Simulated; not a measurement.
## Geometry relaxation of Zr16O31 (charge +1) (part 2 of 5)

Continued. System: Zr16O31 (defect cell, 47 atoms in the cell, total charge +1). Method: DFT PBEsol, scalar-relativistic, plane waves, PAW, spin-polarised; cutoff 420 eV, 2×2×2 k-mesh, Gaussian smearing of 0.01 eV, collinear spins. The structure derives from a Materials Project entry. It belongs to a series of runs on one base structure; here: O vacancy (site e), charge +1, atoms relaxed at the host's cell.

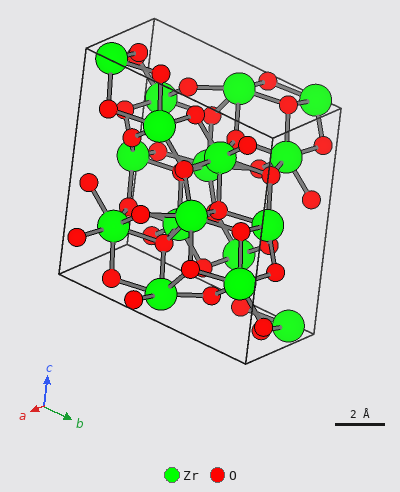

Figure 1. The geometry at step 5 of the log (ball-and-stick view of the cell of the calculation, seen slightly off an axis).

## Output, continued
```
--- Per-component energies (eV) ---
  E_band       = -1518.871223
  E_kinetic    = 10787.080271
  E_local      = -20387.345315  (includes V_loc(G=0)·N_el)
  E_nonlocal   = 2730.201003
  E_hartree    = 6854.847144
  E_xc         = -4850.313986
  E_vxc        = -5975.756931  (∫ρ·V_xc dr)
  E_paw        = -51103.167796  (= ΣΔE_a)
  E_vpaw       = -2382.820688  (= ΣTr[D̂ρ^β])
  E_aug_tail   = 0.076797  (compensation charges beyond the density's cutoff)
  E_ewald      = -27576.018720
  E_core_change = 3.745452  (= ΣΔE_core)
  E_smearing   = -0.000000  (= −TS)
  E_closure    = 0.000000  (closes the sum)
  E_deformation_potential = 20.287731  (in the stress; not in F)
  Σ components = -83540.895149   (vs F -83540.895149, Δ=0.00e0)
--- Forces (eV/Å), atoms counted from 1 ---
  atom   1  Zr    -0.00142935     0.00574437     0.00175087
  atom   2  Zr     0.00092375    -0.00298736    -0.00180742
  atom   3  Zr    -0.00296977    -0.00010683     0.00175046
  atom   4  Zr    -0.00297804     0.00317666     0.00238191
  atom   5  Zr     0.00390430    -0.00326192     0.00310092
  atom   6  Zr     0.00350858    -0.00235403    -0.00106044
  atom   7  Zr    -0.00146493    -0.00111350    -0.00647113
  atom   8  Zr    -0.00026927    -0.00498659    -0.00133274
  atom   9  Zr     0.00004886    -0.00135681     0.00473883
  atom  10  Zr    -0.00882787    -0.01109766     0.00412561
  atom  11  Zr    -0.00142947     0.00063525     0.00076444
  atom  12  Zr    -0.00115352    -0.00235368     0.00060387
  atom  13  Zr    -0.00108143    -0.00149833    -0.00158550
  atom  14  Zr     0.00066262    -0.00021649    -0.00230902
  atom  15  Zr     0.00087478     0.00122683    -0.00230401
  atom  16  Zr    -0.00247905    -0.00349571    -0.00256247
  atom  17  O      0.00018423     0.00017281     0.00037819
  atom  18  O      0.00629451     0.00731466    -0.00332739
  atom  19  O     -0.00029094     0.00081221     0.00029178
  atom  20  O     -0.00187660     0.00281892    -0.00202883
  atom  21  O      0.00159760     0.00124783     0.00241690
  atom  22  O     -0.00036185     0.00013293    -0.00057775
  atom  23  O     -0.00425746    -0.00087322     0.00021384
  atom  24  O     -0.00296957     0.00256897     0.00037698
  atom  25  O     -0.00062662     0.00059607     0.00118500
  atom  26  O      0.00002347     0.00023363    -0.00067055
  atom  27  O      0.00220215     0.00281481     0.00288107
  atom  28  O      0.00132941    -0.00184860    -0.00078567
  atom  29  O      0.00317137     0.00309670     0.00116027
  atom  30  O     -0.00164060     0.00100261     0.00084480
  atom  31  O      0.00153112     0.00110321    -0.00229177
  atom  32  O      0.00096301     0.00126111    -0.00242888
  atom  33  O      0.00176349     0.00082599     0.00388296
  atom  34  O      0.00141050    -0.00194064    -0.00025862
  atom  35  O      0.00404936     0.00039884     0.00220747
  atom  36  O      0.00062471    -0.00102023    -0.00188176
  atom  37  O     -0.00112808     0.00000488     0.00342094
  atom  38  O      0.00100746     0.00094615    -0.00184697
  atom  39  O      0.00154694     0.00222049     0.00296832
  atom  40  O     -0.00206630    -0.00091615    -0.00390206
  atom  41  O     -0.00234686     0.00050904    -0.00147852
  atom  42  O     -0.00032182     0.00124068    -0.00074545
  atom  43  O      0.00566115    -0.00087477    -0.00167938
  atom  44  O      0.00044666     0.00035465     0.00094257
  atom  45  O      0.00273947    -0.00053801     0.00009796
  atom  46  O     -0.00301012     0.00060592    -0.00047289
  atom  47  O     -0.00147775    -0.00024695     0.00135707
  max |Σ_I F_I| component: 3.38e-5 eV/Å
--- Charged-cell corrections in eV (Makov–Payne, q = +1.000 e, ε = [[23.217, 0.000, 1.199], [0.000, 21.387, 0.000], [1.199, 0.000, 17.043]]) ---
  F (periodic)     = -83540.895149  (uncorrected; the corrections below are reported, never added to it)
  E_corr1          = +0.123539  (monopole, q²α_M/2ε̄L, of the cell on which ε is isotropic)
  F Makov-Payne    = -83540.771609  (F + E_corr1; no measured alignment; for a localised charge, not one spread in a band: unchecked)
  no potential alignment in this run, which stands beside a crystal: run the host's input off dft write-host-input, and read the two finished runs by dft place-levels (neither reads a slab, a wire or a sheet, whose cell leaves a vacuum)
--- Band table (eV; the first three rows and the last of 8) ---
  k-point 0 ↑: bands = ["-37.0260", "-36.9593", "-36.9565", "-36.9423", "-36.9413", "-36.9276", "-36.9229", "-36.9185", "-36.9072", "-36.9024", "-36.8944", "-36.8709", "-36.8685", "-36.8551", "-36.8503", "-36.8284", "-15.6784", "-15.6700", "-15.5987", "-15.5807", "-15.5719", "-15.5599", "-15.5522", "-15.5374", "-15.5154", "-15.5001", "-15.4834", "-15.4584", "-15.3716", "-15.3570", "-15.3456", "-15.3194", "-15.2909", "-15.2892", "-15.2822", "-15.2710", "-15.2614", "-15.2271", "-15.1563", "-15.1419",
      "-15.1077", "-15.1010", "-15.0901", "-15.0740", "-15.0545", "-15.0525", "-15.0399", "-15.0232", "-15.0104", "-15.0044", "-14.9860", "-14.9828", "-14.9764", "-14.9625", "-14.9492", "-14.9384", "-14.9315", "-14.9218", "-14.9148", "-14.9055", "-14.9014", "-14.8927", "-14.8409", "-14.8223", "-6.7454", "-6.7012", "-6.5117", "-6.4472", "-6.1895", "-6.1723", "-6.1161", "-6.0659", "-6.0432", "-6.0194", "-5.9955", "-5.9729", "-5.9392", "-5.9093", "-5.8758", "-5.5274",
      "-5.5236", "-5.4869", "-5.4592", "-5.4286", "-5.4015", "-5.3944", "-5.3866", "-5.3658", "-5.3460", "-5.2590", "-5.2022", "-5.1609", "-5.1484", "-5.0586", "-5.0454", "5.5589", "5.5804", "5.6261", "5.6592", "5.8495", "5.9039", "5.9176", "5.9443", "6.0178", "6.0408", "6.0744", "6.0877", "6.1045", "6.1537", "6.1831", "6.2440", "6.3296", "6.3345", "6.4044", "6.4638", "6.5312", "6.6167", "6.6369", "6.6671", "6.6987",
      "6.7378", "6.8202", "6.8693", "6.9017", "6.9495", "7.0174", "7.0557", "7.1111", "7.1956", "7.2636", "7.2947", "7.3669", "7.4060", "7.4962", "7.5934", "7.6422", "7.6916", "7.7242", "7.7836", "7.8463", "7.9288", "8.0289", "8.1009", "8.1567", "8.1979", "8.2454", "8.2954", "8.3635", "8.3857", "8.4164", "8.4588", "8.4882", "8.5327", "8.5596", "8.5983", "8.6745", "8.7369", "8.7618", "8.7792", "8.8201",
      "8.8512", "8.9133", "8.9268", "8.9709", "9.0125", "9.0873", "9.1067", "9.1538", "9.1793", "9.2080", "9.2248", "9.2397", "9.2533", "9.3284", "9.3623", "9.4435", "9.4770", "9.4967", "9.5485", "9.6062", "9.6485", "9.6742", "9.7667", "9.7912", "9.9399", "9.9660", "9.9993", "10.0159", "12.4524", "14.1486", "14.2400", "14.3652", "14.4976", "14.6198", "14.6706", "14.7209", "14.7916", "14.8169", "14.8469", "14.9523",
      "14.9694", "15.0684", "15.1134", "15.1611", "15.2368", "15.3056", "15.3717", "15.4184", "15.4618", "15.5054", "15.6095", "15.6587", "15.7237", "15.7894", "15.8437", "15.9437", "16.0101", "16.0934", "16.1247", "16.1894", "16.2222", "16.2692", "16.3732", "16.3887", "16.4435", "16.4941", "16.5213", "16.6641", "16.7407", "16.7861", "16.8621", "17.0141", "17.0744", "17.1476", "17.2053", "17.3583"]
  k-point 1 ↑: bands = ["-37.0261", "-36.9637", "-36.9491", "-36.9429", "-36.9409", "-36.9305", "-36.9247", "-36.9161", "-36.9075", "-36.9019", "-36.8949", "-36.8709", "-36.8687", "-36.8556", "-36.8497", "-36.8282", "-15.6649", "-15.6386", "-15.6250", "-15.6081", "-15.5837", "-15.5578", "-15.5393", "-15.5221", "-15.5011", "-15.4925", "-15.4657", "-15.4375", "-15.4251", "-15.4184", "-15.3929", "-15.3310", "-15.3180", "-15.2991", "-15.2693", "-15.2442", "-15.2160", "-15.1498", "-15.1445", "-15.1255",
      "-15.1125", "-15.0921", "-15.0814", "-15.0743", "-15.0651", "-15.0557", "-15.0475", "-15.0385", "-15.0039", "-14.9962", "-14.9855", "-14.9797", "-14.9733", "-14.9660", "-14.9562", "-14.9488", "-14.9334", "-14.9270", "-14.9245", "-14.9128", "-14.9060", "-14.8708", "-14.8600", "-14.8222", "-6.9014", "-6.4914", "-6.3812", "-6.3593", "-6.2838", "-6.2391", "-6.1279", "-6.1005", "-6.0799", "-6.0561", "-6.0324", "-6.0140", "-5.9538", "-5.9066", "-5.8636", "-5.6427",
      "-5.5277", "-5.4679", "-5.4278", "-5.4164", "-5.3850", "-5.3571", "-5.3024", "-5.2826", "-5.2656", "-5.2535", "-5.2067", "-5.1840", "-5.1715", "-5.1593", "-5.0572", "5.4861", "5.5071", "5.6023", "5.7881", "5.8585", "5.8710", "5.8843", "5.8971", "5.9295", "6.0059", "6.0553", "6.1322", "6.2002", "6.2581", "6.2730", "6.2974", "6.3174", "6.3966", "6.4072", "6.4204", "6.5088", "6.5604", "6.5978", "6.6482", "6.7461",
      "6.8176", "6.8448", "6.9011", "6.9237", "6.9898", "7.0363", "7.0839", "7.1216", "7.1863", "7.2349", "7.3075", "7.3879", "7.4426", "7.5206", "7.5698", "7.6470", "7.6735", "7.7318", "7.8122", "7.9073", "7.9759", "8.0348", "8.0445", "8.0905", "8.1479", "8.1631", "8.2303", "8.2811", "8.3276", "8.3460", "8.3608", "8.4157", "8.4423", "8.4671", "8.5079", "8.5945", "8.6572", "8.6729", "8.7633", "8.7829",
      "8.8339", "8.8694", "8.9356", "8.9491", "9.0157", "9.0633", "9.1278", "9.1630", "9.2547", "9.3033", "9.3264", "9.3568", "9.4033", "9.4516", "9.4863", "9.5060", "9.5649", "9.6083", "9.6274", "9.6383", "9.6638", "9.6912", "9.7244", "9.7418", "9.7482", "9.9621", "10.0224", "10.0898", "12.4075", "14.1227", "14.2157", "14.2713", "14.4779", "14.5612", "14.6105", "14.7556", "14.7788", "14.8608", "14.9502", "15.0206",
      "15.0550", "15.1069", "15.1306", "15.1728", "15.2340", "15.2725", "15.3384", "15.3753", "15.4878", "15.5505", "15.5639", "15.6103", "15.7124", "15.8290", "15.9134", "15.9660", "16.0185", "16.0675", "16.1105", "16.1404", "16.2300", "16.2828", "16.3126", "16.3638", "16.4007", "16.4748", "16.5724", "16.6220", "16.6958", "16.8268", "16.9298", "17.0477", "17.1432", "17.1537", "17.2117", "17.2737"]
  k-point 2 ↑: bands = ["-37.0261", "-36.9617", "-36.9524", "-36.9432", "-36.9415", "-36.9289", "-36.9228", "-36.9174", "-36.9075", "-36.9021", "-36.8949", "-36.8707", "-36.8688", "-36.8560", "-36.8494", "-36.8283", "-15.6415", "-15.6339", "-15.6229", "-15.6046", "-15.5837", "-15.5691", "-15.5447", "-15.5329", "-15.5200", "-15.5065", "-15.4655", "-15.4248", "-15.4198", "-15.4045", "-15.3769", "-15.3321", "-15.3294", "-15.3113", "-15.3018", "-15.2592", "-15.1784", "-15.1638", "-15.1436", "-15.1360",
      "-15.1156", "-15.1073", "-15.0807", "-15.0711", "-15.0596", "-15.0423", "-15.0335", "-15.0106", "-15.0045", "-14.9921", "-14.9842", "-14.9768", "-14.9679", "-14.9635", "-14.9517", "-14.9366", "-14.9287", "-14.9186", "-14.9163", "-14.9039", "-14.9014", "-14.8874", "-14.8838", "-14.8591", "-6.9106", "-6.4151", "-6.3922", "-6.3524", "-6.3113", "-6.2742", "-6.1802", "-6.0953", "-6.0884", "-6.0510", "-6.0169", "-5.9808", "-5.9481", "-5.9080", "-5.8697", "-5.5755",
      "-5.5264", "-5.5035", "-5.4624", "-5.4326", "-5.3621", "-5.3475", "-5.3233", "-5.2959", "-5.2696", "-5.2585", "-5.2281", "-5.2188", "-5.1381", "-5.0878", "-5.0744", "5.4145", "5.5556", "5.6677", "5.7136", "5.7491", "5.8055", "5.8535", "5.9568", "6.0157", "6.0584", "6.1249", "6.1468", "6.1870", "6.2551", "6.2708", "6.2865", "6.3161", "6.3978", "6.4145", "6.4369", "6.4649", "6.5065", "6.5417", "6.6661", "6.7177",
      "6.7929", "6.8743", "6.9120", "6.9619", "7.0165", "7.0465", "7.1406", "7.2372", "7.2855", "7.3305", "7.3840", "7.4192", "7.4487", "7.4793", "7.5569", "7.6177", "7.6361", "7.6963", "7.7547", "7.8378", "7.8655", "7.9812", "8.0260", "8.0488", "8.0931", "8.1180", "8.1594", "8.2721", "8.3097", "8.3595", "8.3834", "8.4190", "8.4356", "8.4837", "8.5446", "8.6180", "8.6414", "8.7168", "8.7345", "8.8075",
      "8.8728", "8.9139", "8.9901", "9.0388", "9.0769", "9.1167", "9.1303", "9.1554", "9.1711", "9.2585", "9.3002", "9.3497", "9.3977", "9.4221", "9.4522", "9.4731", "9.5264", "9.5374", "9.6250", "9.6374", "9.7077", "9.7231", "9.7431", "9.7667", "9.8102", "9.8400", "9.9330", "10.2760", "12.4245", "14.1777", "14.2687", "14.3544", "14.4099", "14.4694", "14.5747", "14.5941", "14.6690", "14.8036", "14.9661", "15.0002",
      "15.0425", "15.0889", "15.1314", "15.1735", "15.1920", "15.3255", "15.3662", "15.4866", "15.5241", "15.6509", "15.7086", "15.7703", "15.7926", "15.8188", "15.9061", "15.9524", "15.9982", "16.0128", "16.0692", "16.1318", "16.1608", "16.2599", "16.3459", "16.3913", "16.4362", "16.5036", "16.5623", "16.6804", "16.7257", "16.7544", "16.8644", "16.9581", "17.0062", "17.1693", "17.2140", "17.3062"]
  k-point 3 ↓: bands = ["-37.0216", "-36.9592", "-36.9465", "-36.9385", "-36.9351", "-36.9245", "-36.9222", "-36.9070", "-36.8978", "-36.8926", "-36.8667", "-36.8623", "-36.8503", "-36.8316", "-36.7986", "-36.7804", "-15.6541", "-15.6293", "-15.6162", "-15.5898", "-15.5652", "-15.5441", "-15.5242", "-15.5146", "-15.4997", "-15.4728", "-15.4505", "-15.4166", "-15.4005", "-15.3762", "-15.3581", "-15.3194", "-15.3114", "-15.2935", "-15.2783", "-15.2445", "-15.2153", "-15.1531", "-15.1378", "-15.1087",
      "-15.0923", "-15.0711", "-15.0562", "-15.0489", "-15.0348", "-15.0247", "-15.0122", "-15.0047", "-14.9953", "-14.9831", "-14.9679", "-14.9624", "-14.9423", "-14.9376", "-14.9284", "-14.9147", "-14.9091", "-14.9008", "-14.8923", "-14.8843", "-14.8788", "-14.8620", "-14.8587", "-14.8289", "-6.9082", "-6.4463", "-6.4026", "-6.3736", "-6.2720", "-6.2318", "-6.1524", "-6.1027", "-6.0912", "-6.0433", "-5.9928", "-5.9614", "-5.9341", "-5.8972", "-5.8259", "-5.5991",
      "-5.5382", "-5.4625", "-5.4349", "-5.4157", "-5.3882", "-5.3565", "-5.3355", "-5.3009", "-5.2923", "-5.2683", "-5.2246", "-5.2026", "-5.1374", "-5.1126", "-4.9830", "5.4559", "5.5868", "5.6175", "5.7855", "5.8072", "5.8720", "5.9318", "6.0239", "6.0423", "6.0744", "6.0909", "6.1159", "6.1329", "6.1839", "6.2223", "6.2557", "6.2841", "6.3206", "6.3816", "6.4314", "6.4702", "6.5268", "6.5842", "6.6516", "6.7206",
      "6.8074", "6.8665", "6.9357", "6.9718", "7.0622", "7.1178", "7.1535", "7.1901", "7.2019", "7.3022", "7.3373", "7.5054", "7.5703", "7.6190", "7.6393", "7.6848", "7.7313", "7.7511", "7.8129", "7.8640", "7.9024", "7.9295", "7.9605", "8.0154", "8.0264", "8.1348", "8.1892", "8.2499", "8.3130", "8.4209", "8.4642", "8.5097", "8.5729", "8.6184", "8.6356", "8.6858", "8.7242", "8.7497", "8.8201", "8.8608",
      "8.8943", "8.8982", "8.9193", "8.9600", "8.9869", "9.0667", "9.0970", "9.1103", "9.1575", "9.2085", "9.2258", "9.2642", "9.3106", "9.3351", "9.4228", "9.4760", "9.5240", "9.5581", "9.5821", "9.6237", "9.6831", "9.7110", "9.7709", "9.7996", "9.8234", "9.9535", "10.0948", "10.2357", "13.3849", "14.0178", "14.3988", "14.4536", "14.5232", "14.5984", "14.7166", "14.7479", "14.7827", "14.8718", "14.9806", "15.0074",
      "15.0552", "15.0947", "15.1474", "15.1994", "15.2428", "15.3007", "15.4999", "15.5361", "15.5954", "15.6427", "15.6762", "15.7147", "15.7688", "15.8099", "15.8873", "15.9302", "15.9739", "16.0297", "16.1082", "16.1828", "16.2212", "16.2929", "16.3792", "16.4317", "16.5015", "16.5099", "16.5771", "16.6597", "16.8221", "16.8955", "16.9882", "17.0464", "17.1400", "17.1554", "17.2041", "17.2339"]
```

Run time: the PBEsol relaxation behind this (47 atoms in its input) took 6.5 min of wall time on 4 threads of Arm Neoverse V2, with a peak memory of 2.9 GiB. Command: `dft run input.yaml --threads 4 --pin off --max-ram 10240MiB --backend cpu --events-out ev --progress --plain --runs-dir out`. The machine was shared, so the time is rough. The program was a development build.
